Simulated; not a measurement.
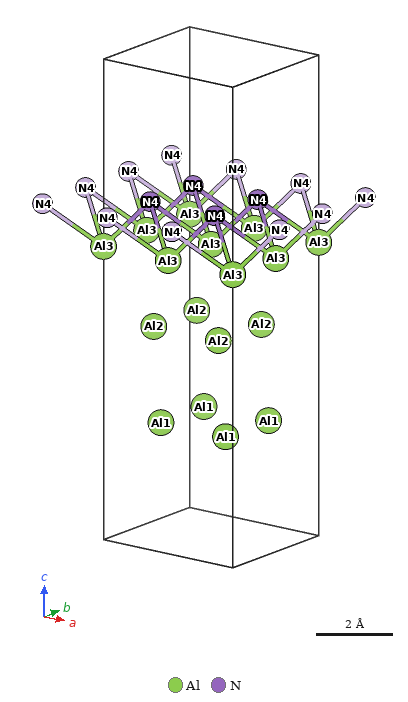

*The starting structure (ball-and-stick view of the 2 × 2 repeat of the cell, with the vacuum cut short, seen slightly off an axis; neighbours outside the cell are drawn fainter; atoms are numbered from 1 in the order of the input). An atom can appear more than once, as a periodic image.*

# Run report: Al$_{3}$N, geometry relaxation (part 1 of 2)

Al$_{3}$N (slab, 4 atoms in the cell), computed with DFT PBE, scalar-relativistic, plane waves, PAW, no spin polarisation.

The structure derives from an entry of the Crystallography Open Database. The input holds or restrains some coordinates. Figures and captions count atoms from 1; the log counts them from 0 in places.

## The input
```yaml
crystal:
  lattice:
    - [2.8571514048, 0.0, 0.0]
    - [-1.4285757024, 2.474365699, 0.0]
    - [0.0, 0.0, 20.1016425018]
  atoms:
    - { symbol: Al, position: [0.6666666667, 0.3333333333, 0.1989887145] }
    - { symbol: Al, position: [0.3333333333, 0.6666666667, 0.3134533094] }
    - { symbol: Al, position: [0.0, 0.0, 0.4279074459] }
    - { symbol: "N", position: [0.5, 0.3333333333, 0.4897198159] }
basis:
  ecutwfc: 420
kpoints:
  mp_grid: { grid: [9, 9, 1] }
hamiltonian:
  xc: pbe
scf:
  occupations: { method: gaussian, width: 0.1 }
output:
  forces: true
  eigenvalues: true
  write_density: true
  write_potential: true
  elf: true
  volumetric_format: npy
relax:
  adjacent_minimum: "off"
  f_tol: 0.025
  max_steps: 16
  constraints: [{ sites: [0, 1, 2] }, { sites: [3], fix: xy }]
efield:
  axis: 3
  dipole_correction: true
  ramp_width: 0.04
```

Machine: 1 thread of Arm Neoverse V1, 24 GiB of memory available, shared host.

Launch command:
```bash
dft run input.yaml --threads 1 --pin off --max-ram 3072MiB --backend cpu --events-out ev --progress --plain --runs-dir out
```

## Output
```
Engine: dft, aarch64-unknown-linux-gnu
Pseudopotentials: kind: paw
Pseudopotential: Al, paw, valence charge 3, recommended cutoff 420 eV (normal), Al.paw
Pseudopotential: N, paw, valence charge 5, recommended cutoff 420 eV (normal), N.paw
Functional definition: PBE
  parameter kappa = 0.804
  parameter beta = 0.06672455060314922
  exchange = pbe_x(kappa = kappa, mu = beta*pi^2/3)
  correlation = pbe_c(beta = beta)
Crystal: 4 atoms, lattice volume = 142.111 Å³
Basis set: ecut = 420 eV, 2791 PW (Γ), exchange–correlation on 40×40×270 points (8 copies of the dense FFT grid, shifted against one another)
Bands: 11, of which v1, the nominal top of the filled ones, is band 7 counted from 1 (6 counted from 0)
Symmetry: 1 space group operations
Space group: P1 (ITA 1), of the structure as read, at distance tolerance 5.2e-5 Å
k-points: 41 of 81 (time reversal used)
Non-local potential: Al, projectors of the file, l = 0: 2, l = 1: 2, l = 2: 1
Non-local potential: N, projectors of the file, l = 0: 2, l = 1: 2, l = 2: 1
PAW form: soft (Blöchl's): semilocal exchange-correlation on the pseudo side does not see the compensation charge
PAW one-centre angular grid: Al, 110 points (default); XC on 64 Gauss nodes
PAW one-centre angular grid: N, 110 points (default); XC on 64 Gauss nodes
Initial density: superposition of atomic densities (neutral atoms: chi_scale 0, normalization atom), corrected by the library's trained network
Initial wavefunctions: pseudopotential atomic-orbital guess
Functional: x = pbe(κ = 0.804, μ = 0.2195149727645171), c = pbe(β = 0.06672455060314922)
SCF iter   1: F=—  HF=-1994.055889 eV  |F-HF|=—  |Δ(HF+E_count)|=         —  Δρ=1.53e-2  dr2=3.82e0  ethr=1.77e-3  p=-0.189 e·Å  D=-2.41e-1 V/Å  ΔV_dip=4.84 eV  dr2_dipole=1.79e0  V_vac-E_F(+/−)=8.47/3.64 eV  ⟨swp⟩=9.2  Hψ=4351  notcnv=0
efield: sawtooth ramp at fractional position 0.8244 (placed from the atoms, in the widest stretch of the axis that holds none; the zero of the levels goes with the place), width 0.0400; the density the first Hamiltonian is built on has a dipole p = -0.189 e·Å; the dipole correction subtracts the counter field D = -2.41e-1 V/Å, which shifts the + side's vacuum level by +4.84 eV against the − side's; the planar-averaged density in the ramp window peaks in size at 1.3e-4 e/Å³
preconditioner: auto → LDOS  [metal: Δε(μ)=0.006 eV  Ē_g=7.255 eV  σ=0.100 eV  W_gap=0.04  n_scr=10 (ndim 8)  ℏωp=11.7 eV  f_vac=0.512  D(μ)=3.22/eV (n_scr^D=12)  β→1.0]
SCF iter   2: F=—  HF=-1993.978504 eV  |F-HF|=—  |Δ(HF+E_count)|=   7.74e-2  Δρ=5.50e-3  dr2=8.88e-2  ethr=1.77e-3  p=-0.169 e·Å  D=-2.16e-1 V/Å  ΔV_dip=4.33 eV  dr2_dipole=3.38e-3  V_vac-E_F(+/−)=8.22/3.89 eV  ⟨swp⟩=1.3  Hψ=799  notcnv=0  defer=6
SCF iter   3: F=—  HF=-1993.976009 eV  |F-HF|=—  |Δ(HF+E_count)|=   2.50e-3  Δρ=1.42e-3  dr2=2.03e-2  ethr=6.34e-4  p=-0.166 e·Å  D=-2.11e-1 V/Å  ΔV_dip=4.25 eV  dr2_dipole=9.25e-3  V_vac-E_F(+/−)=8.22/3.97 eV  ⟨swp⟩=1.3  Hψ=464  notcnv=0  defer=7
SCF iter   4: F=—  HF=-1993.976010 eV  |F-HF|=—  |Δ(HF+E_count)|=   6.49e-7  Δρ=5.35e-4  dr2=6.00e-3  ethr=1.45e-4  p=-0.164 e·Å  D=-2.09e-1 V/Å  ΔV_dip=4.21 eV  dr2_dipole=2.73e-3  V_vac-E_F(+/−)=8.21/4.00 eV  ⟨swp⟩=1.3  Hψ=461  notcnv=0  defer=7
SCF iter   5: F=—  HF=-1993.975849 eV  |F-HF|=—  |Δ(HF+E_count)|=   1.61e-4  Δρ=4.26e-4  dr2=1.32e-3  ethr=4.29e-5  p=-0.163 e·Å  D=-2.07e-1 V/Å  ΔV_dip=4.17 eV  dr2_dipole=9.53e-6  V_vac-E_F(+/−)=8.19/4.02 eV  ⟨swp⟩=1.2  Hψ=473  notcnv=0  defer=7
SCF iter   6: F=—  HF=-1993.975789 eV  |F-HF|=—  |Δ(HF+E_count)|=   6.01e-5  Δρ=1.49e-4  dr2=2.21e-4  ethr=9.46e-6  p=-0.162 e·Å  D=-2.07e-1 V/Å  ΔV_dip=4.15 eV  dr2_dipole=8.35e-5  V_vac-E_F(+/−)=8.19/4.03 eV  ⟨swp⟩=1.5  Hψ=505  notcnv=0  defer=7
SCF iter   7: F=—  HF=-1993.975789 eV  |F-HF|=—  |Δ(HF+E_count)|=   6.32e-7  Δρ=6.34e-5  dr2=3.17e-5  ethr=1.58e-6  p=-0.162 e·Å  D=-2.06e-1 V/Å  ΔV_dip=4.15 eV  dr2_dipole=1.28e-5  V_vac-E_F(+/−)=8.19/4.04 eV  ⟨swp⟩=1.6  Hψ=527  notcnv=0  defer=7
SCF iter   8: F=-1993.975790 eV  HF=-1993.975790 eV  |F-HF|=5.86e-7  |Δ(HF+E_count)|=   1.24e-6  Δρ=2.14e-5  dr2=8.25e-7  ethr=1.12e-7  p=-0.162 e·Å  D=-2.06e-1 V/Å  ΔV_dip=4.15 eV  dr2_dipole=2.02e-7  V_vac-E_F(+/−)=8.19/4.04 eV  ⟨swp⟩=16.8  Hψ=4926  notcnv=0
SCF 1 converged in 8 iterations: F = -1993.975790 eV  dr2 = 8.25e-7
  Residual-converged pass: ⟨swp⟩=1.0  Hψ=616  notcnv=0  max |occ|·‖R‖ = 7.1e-9 eV (tolerance 1.0e-8 eV)  dr2=8.25e-7  dr2_onsite=1.35e-8  max |Δocc| = 2.5e-10
  greatest PAW one-centre occupation: 0.840 electrons in one spin orbital (limit 2), on the N atom at site 3 (counted from 0), in its partial waves of l = 0
relax step   1: F+E_penalty+E_count = -1993.97578990 eV  Δ(F+E_penalty+E_count) = +0.000e0 eV  max|allowed force component| = 1.655e0 eV/Å  Δτ_max = 0.0000 Å  (8 SCF iters, dr2 threshold 1.56e-5 eV, accepted)
Initial density: handed on by an earlier stage of this run
Initial wavefunctions: those handed on with the density
SCF iter   1: F=—  HF=-1994.092723 eV  |F-HF|=—  |Δ(HF+E_count)|=         —  Δρ=1.41e-2  dr2=2.04e0  ethr=3.10e-3  p=-0.162 e·Å  D=-2.06e-1 V/Å  ΔV_dip=4.15 eV  dr2_dipole=7.90e-1  V_vac-E_F(+/−)=8.29/4.14 eV  ⟨swp⟩=3.0  Hψ=1526  notcnv=0  defer=6
efield: sawtooth ramp at fractional position 0.8244 (handed on by an earlier solve), width 0.0400; the density the first Hamiltonian is built on has a dipole p = -0.162 e·Å; the dipole correction subtracts the counter field D = -2.06e-1 V/Å, which shifts the + side's vacuum level by +4.15 eV against the − side's; the planar-averaged density in the ramp window peaks in size at 5.9e-7 e/Å³
preconditioner: auto → LDOS  [metal: Δε(μ)=0.070 eV  Ē_g=7.474 eV  σ=0.100 eV  W_gap=0.37  n_scr=10 (ndim 8)  ℏωp=11.7 eV  f_vac=0.514  D(μ)=2.74/eV (n_scr^D=10)  β→1.0]
SCF iter   2: F=—  HF=-1994.056469 eV  |F-HF|=—  |Δ(HF+E_count)|=   3.63e-2  Δρ=5.50e-3  dr2=2.80e-1  ethr=3.10e-3  p=-0.165 e·Å  D=-2.11e-1 V/Å  ΔV_dip=4.23 eV  dr2_dipole=9.44e-2  V_vac-E_F(+/−)=8.23/4.00 eV  ⟨swp⟩=1.2  Hψ=801  notcnv=0  defer=3
SCF iter   3: F=—  HF=-1994.052457 eV  |F-HF|=—  |Δ(HF+E_count)|=   4.01e-3  Δρ=1.28e-3  dr2=9.59e-3  ethr=2.00e-3  p=-0.164 e·Å  D=-2.09e-1 V/Å  ΔV_dip=4.20 eV  dr2_dipole=3.17e-3  V_vac-E_F(+/−)=8.23/4.03 eV  ⟨swp⟩=1.2  Hψ=469  notcnv=0  defer=3
SCF iter   4: F=—  HF=-1994.051241 eV  |F-HF|=—  |Δ(HF+E_count)|=   1.22e-3  Δρ=2.59e-4  dr2=7.53e-4  ethr=6.85e-5  p=-0.163 e·Å  D=-2.08e-1 V/Å  ΔV_dip=4.17 eV  dr2_dipole=3.25e-4  V_vac-E_F(+/−)=8.20/4.02 eV  ⟨swp⟩=2.3  Hψ=733  notcnv=0  defer=3
SCF iter   5: F=-1994.051240 eV  HF=-1994.051274 eV  |F-HF|=3.43e-5  |Δ(HF+E_count)|=   3.32e-5  Δρ=8.30e-5  dr2=3.93e-5  ethr=7.14e-7  p=-0.163 e·Å  D=-2.07e-1 V/Å  ΔV_dip=4.17 eV  dr2_dipole=4.12e-6  V_vac-E_F(+/−)=8.19/4.02 eV  ⟨swp⟩=16.6  Hψ=5645  notcnv=0
SCF 2 converged in 5 iterations: F = -1994.051240 eV  dr2 = 3.93e-5
  Residual-converged pass: ⟨swp⟩=1.0  Hψ=615  notcnv=0  max |occ|·‖R‖ = 7.1e-9 eV (tolerance 1.0e-8 eV)  dr2=3.93e-5  dr2_onsite=2.91e-7  max |Δocc| = 1.9e-10
  greatest PAW one-centre occupation: 0.839 electrons in one spin orbital (limit 2), on the N atom at site 3 (counted from 0), in its partial waves of l = 0
relax step   2: F+E_penalty+E_count = -1994.05123978 eV  Δ(F+E_penalty+E_count) = -7.545e-2 eV  max|allowed force component| = 1.216e0 eV/Å  Δτ_max = 0.0524 Å  (5 SCF iters, dr2 threshold 1.00e-4 eV, accepted)
SCF iter   1: F=—  HF=-1994.341696 eV  |F-HF|=—  |Δ(HF+E_count)|=         —  Δρ=2.53e-2  dr2=5.00e0  ethr=3.10e-3  p=-0.163 e·Å  D=-2.07e-1 V/Å  ΔV_dip=4.17 eV  dr2_dipole=1.73e0  V_vac-E_F(+/−)=8.52/4.35 eV  ⟨swp⟩=4.1  Hψ=2008  notcnv=0  defer=5
efield: sawtooth ramp at fractional position 0.8244 (handed on by an earlier solve), width 0.0400; the density the first Hamiltonian is built on has a dipole p = -0.163 e·Å; the dipole correction subtracts the counter field D = -2.07e-1 V/Å, which shifts the + side's vacuum level by +4.17 eV against the − side's; the planar-averaged density in the ramp window peaks in size at 7.8e-7 e/Å³
preconditioner: auto → LDOS  [metal: Δε(μ)=0.062 eV  Ē_g=7.736 eV  σ=0.100 eV  W_gap=0.33  n_scr=10 (ndim 8)  ℏωp=11.7 eV  f_vac=0.520  D(μ)=1.51/eV (n_scr^D=8)  β→1.0]
SCF iter   2: F=—  HF=-1994.243067 eV  |F-HF|=—  |Δ(HF+E_count)|=   9.86e-2  Δρ=1.88e-2  dr2=4.71e0  ethr=3.10e-3  p=-0.169 e·Å  D=-2.16e-1 V/Å  ΔV_dip=4.33 eV  dr2_dipole=1.66e0  V_vac-E_F(+/−)=8.33/3.99 eV  ⟨swp⟩=2.1  Hψ=1104  notcnv=0  defer=1
SCF iter   3: F=—  HF=-1994.134377 eV  |F-HF|=—  |Δ(HF+E_count)|=   1.09e-1  Δρ=5.91e-3  dr2=4.53e-1  ethr=3.10e-3  p=-0.162 e·Å  D=-2.07e-1 V/Å  ΔV_dip=4.16 eV  dr2_dipole=1.61e-1  V_vac-E_F(+/−)=8.24/4.08 eV  ⟨swp⟩=1.7  Hψ=801  notcnv=0  defer=6
SCF iter   4: F=—  HF=-1994.126018 eV  |F-HF|=—  |Δ(HF+E_count)|=   8.36e-3  Δρ=1.60e-3  dr2=2.66e-2  ethr=3.10e-3  p=-0.163 e·Å  D=-2.07e-1 V/Å  ΔV_dip=4.17 eV  dr2_dipole=8.86e-3  V_vac-E_F(+/−)=8.24/4.08 eV  ⟨swp⟩=1.0  Hψ=524  notcnv=0  defer=6
SCF iter   5: F=—  HF=-1994.125277 eV  |F-HF|=—  |Δ(HF+E_count)|=   7.41e-4  Δρ=4.58e-4  dr2=2.14e-3  ethr=1.90e-4  p=-0.162 e·Å  D=-2.07e-1 V/Å  ΔV_dip=4.15 eV  dr2_dipole=8.63e-4  V_vac-E_F(+/−)=8.22/4.07 eV  ⟨swp⟩=1.5  Hψ=553  notcnv=0  defer=7
SCF iter   6: F=—  HF=-1994.125289 eV  |F-HF|=—  |Δ(HF+E_count)|=   1.24e-5  Δρ=1.24e-4  dr2=3.34e-5  ethr=6.61e-7  p=-0.162 e·Å  D=-2.06e-1 V/Å  ΔV_dip=4.14 eV  dr2_dipole=4.44e-6  V_vac-E_F(+/−)=8.20/4.06 eV  ⟨swp⟩=18.2  Hψ=5854  notcnv=0
SCF iter   7: F=-1994.125293 eV  HF=-1994.125294 eV  |F-HF|=1.05e-6  |Δ(HF+E_count)|=   5.09e-6  Δρ=3.68e-5  dr2=3.35e-6  ethr=2.39e-7  p=-0.162 e·Å  D=-2.06e-1 V/Å  ΔV_dip=4.14 eV  dr2_dipole=3.90e-7  V_vac-E_F(+/−)=8.20/4.06 eV  ⟨swp⟩=15.4  Hψ=4758  notcnv=0
SCF 3 converged in 7 iterations: F = -1994.125293 eV  dr2 = 3.35e-6
  greatest PAW one-centre occupation: 0.836 electrons in one spin orbital (limit 2), on the N atom at site 3 (counted from 0), in its partial waves of l = 0
relax step   3: F+E_penalty+E_count = -1994.12529302 eV  Δ(F+E_penalty+E_count) = -7.405e-2 eV  max|allowed force component| = 2.138e-1 eV/Å  Δτ_max = 0.1355 Å  (7 SCF iters, dr2 threshold 9.25e-5 eV, accepted)
iter 1 solved again at ethr=1.68e-3 eV; its pass at ethr=3.10e-3 eV (dr2=2.35e-1 eV) is discarded
SCF iter   1: F=—  HF=-1994.132167 eV  |F-HF|=—  |Δ(HF+E_count)|=         —  Δρ=4.78e-3  dr2=2.34e-1  ethr=1.68e-3  p=-0.162 e·Å  D=-2.06e-1 V/Å  ΔV_dip=4.14 eV  dr2_dipole=8.41e-2  V_vac-E_F(+/−)=8.16/4.02 eV  ⟨swp⟩=1.0  Hψ=1944  notcnv=0  defer=3
efield: sawtooth ramp at fractional position 0.8244 (handed on by an earlier solve), width 0.0400; the density the first Hamiltonian is built on has a dipole p = -0.162 e·Å; the dipole correction subtracts the counter field D = -2.06e-1 V/Å, which shifts the + side's vacuum level by +4.14 eV against the − side's; the planar-averaged density in the ramp window peaks in size at 6.5e-7 e/Å³
preconditioner: auto → LDOS  [metal: Δε(μ)=0.017 eV  Ē_g=7.446 eV  σ=0.100 eV  W_gap=0.09  n_scr=10 (ndim 8)  ℏωp=11.7 eV  f_vac=0.517  D(μ)=4.01/eV (n_scr^D=14)  β→1.0]
SCF iter   2: F=—  HF=-1994.127109 eV  |F-HF|=—  |Δ(HF+E_count)|=   5.06e-3  Δρ=1.12e-3  dr2=1.88e-3  ethr=1.67e-3  p=-0.162 e·Å  D=-2.06e-1 V/Å  ΔV_dip=4.15 eV  dr2_dipole=2.54e-4  V_vac-E_F(+/−)=8.20/4.05 eV  ⟨swp⟩=1.2  Hψ=463  notcnv=0  defer=3
SCF iter   3: F=—  HF=-1994.127277 eV  |F-HF|=—  |Δ(HF+E_count)|=   1.68e-4  Δρ=6.63e-4  dr2=1.58e-3  ethr=1.34e-5  p=-0.161 e·Å  D=-2.05e-1 V/Å  ΔV_dip=4.13 eV  dr2_dipole=3.11e-4  V_vac-E_F(+/−)=8.18/4.06 eV  ⟨swp⟩=2.9  Hψ=953  notcnv=0  defer=3
SCF iter   4: F=—  HF=-1994.127138 eV  |F-HF|=—  |Δ(HF+E_count)|=   1.40e-4  Δρ=1.03e-4  dr2=7.99e-5  ethr=1.13e-5  p=-0.162 e·Å  D=-2.06e-1 V/Å  ΔV_dip=4.14 eV  dr2_dipole=1.99e-5  V_vac-E_F(+/−)=8.20/4.05 eV  ⟨swp⟩=1.1  Hψ=453  notcnv=0  defer=3
iter 5 did not close the SCF: its close was put off until two iterations running show no level that it waits for move by more than its bar (scf_convergence_deferred on its scf_iter line)
SCF iter   5: F=-1994.127155 eV  HF=-1994.127156 eV  |F-HF|=1.17e-6  |Δ(HF+E_count)|=   1.87e-5  Δρ=4.75e-5  dr2=2.75e-6  ethr=2.04e-8  p=-0.162 e·Å  D=-2.07e-1 V/Å  ΔV_dip=4.15 eV  dr2_dipole=4.37e-9  V_vac-E_F(+/−)=8.21/4.05 eV  ⟨swp⟩=15.1  Hψ=5251  notcnv=0
SCF iter   6: F=-1994.127156 eV  HF=-1994.127156 eV  |F-HF|=3.31e-9  |Δ(HF+E_count)|=   1.35e-7  Δρ=6.71e-6  dr2=1.51e-7  ethr=1.96e-8  p=-0.162 e·Å  D=-2.07e-1 V/Å  ΔV_dip=4.15 eV  dr2_dipole=2.30e-10  V_vac-E_F(+/−)=8.21/4.05 eV  ⟨swp⟩=10.7  Hψ=4056  notcnv=0
SCF 4 converged in 6 iterations: F = -1994.127156 eV  dr2 = 1.51e-7
  greatest PAW one-centre occupation: 0.837 electrons in one spin orbital (limit 2), on the N atom at site 3 (counted from 0), in its partial waves of l = 0
relax step   4: F+E_penalty+E_count = -1994.12715613 eV  Δ(F+E_penalty+E_count) = -1.863e-3 eV  max|allowed force component| = 1.421e-2 eV/Å  Δτ_max = 0.0187 Å  (6 SCF iters, dr2 threshold 2.86e-6 eV, accepted)
iter 1 solved again at ethr=1.11e-9 eV; its pass at ethr=3.10e-3 eV (dr2=1.56e-7 eV) is discarded
SCF iter   1: F=—  HF=-1994.127164 eV  |F-HF|=—  |Δ(HF+E_count)|=         —  Δρ=7.21e-6  dr2=1.56e-7  ethr=1.11e-9  p=-0.162 e·Å  D=-2.07e-1 V/Å  ΔV_dip=4.15 eV  dr2_dipole=3.47e-9  V_vac-E_F(+/−)=8.21/4.05 eV  ⟨swp⟩=1.0  Hψ=1886  notcnv=0
efield: sawtooth ramp at fractional position 0.8244 (handed on by an earlier solve), width 0.0400; the density the first Hamiltonian is built on has a dipole p = -0.162 e·Å; the dipole correction subtracts the counter field D = -2.07e-1 V/Å, which shifts the + side's vacuum level by +4.15 eV against the − side's; the planar-averaged density in the ramp window peaks in size at 6.6e-7 e/Å³
preconditioner: auto → LDOS  [metal: Δε(μ)=0.026 eV  Ē_g=7.473 eV  σ=0.100 eV  W_gap=0.14  n_scr=10 (ndim 8)  ℏωp=11.7 eV  f_vac=0.518  D(μ)=3.81/eV (n_scr^D=14)  β→1.0]
SCF iter   2: F=-1994.127156 eV  HF=-1994.127156 eV  |F-HF|=3.91e-8  |Δ(HF+E_count)|=   7.35e-6  Δρ=3.46e-6  dr2=6.11e-8  ethr=7.14e-10  p=-0.162 e·Å  D=-2.07e-1 V/Å  ΔV_dip=4.15 eV  dr2_dipole=2.18e-8  V_vac-E_F(+/−)=8.21/4.05 eV  ⟨swp⟩=9.7  Hψ=3864  notcnv=0
SCF 5 converged in 2 iterations: F = -1994.127156 eV  dr2 = 6.11e-8
relax step   5: F+E_penalty+E_count = -1994.12715617 eV  Δ(F+E_penalty+E_count) = -3.833e-8 eV  max|allowed force component| = 1.423e-2 eV/Å  Δτ_max = 0.0000 Å  (2 SCF iters, accepted)
```

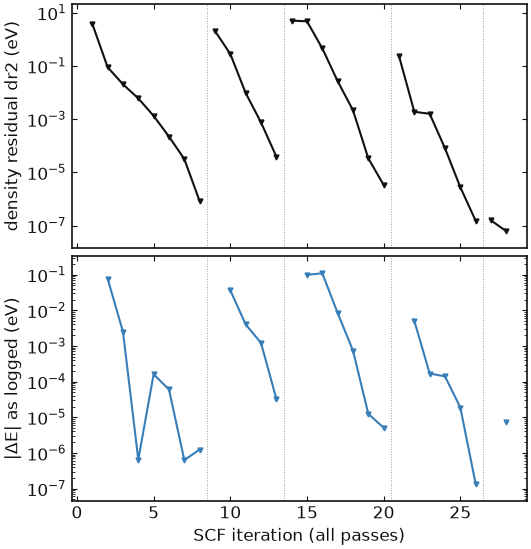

*Convergence of the self-consistent field: density residual dr2 and size of the energy change against the SCF iteration. The dotted lines part the SCF passes of the relaxation: geometry steps, rejected trials and re-solves on a re-selected basis.*

The 5 passes take 2 to 8 iterations each, 28 in all.

Run time: the PBE relaxation behind this (4 atoms in its input) took 49 s of wall time on one thread of Arm Neoverse V1. The machine was shared, and the program was a development build.
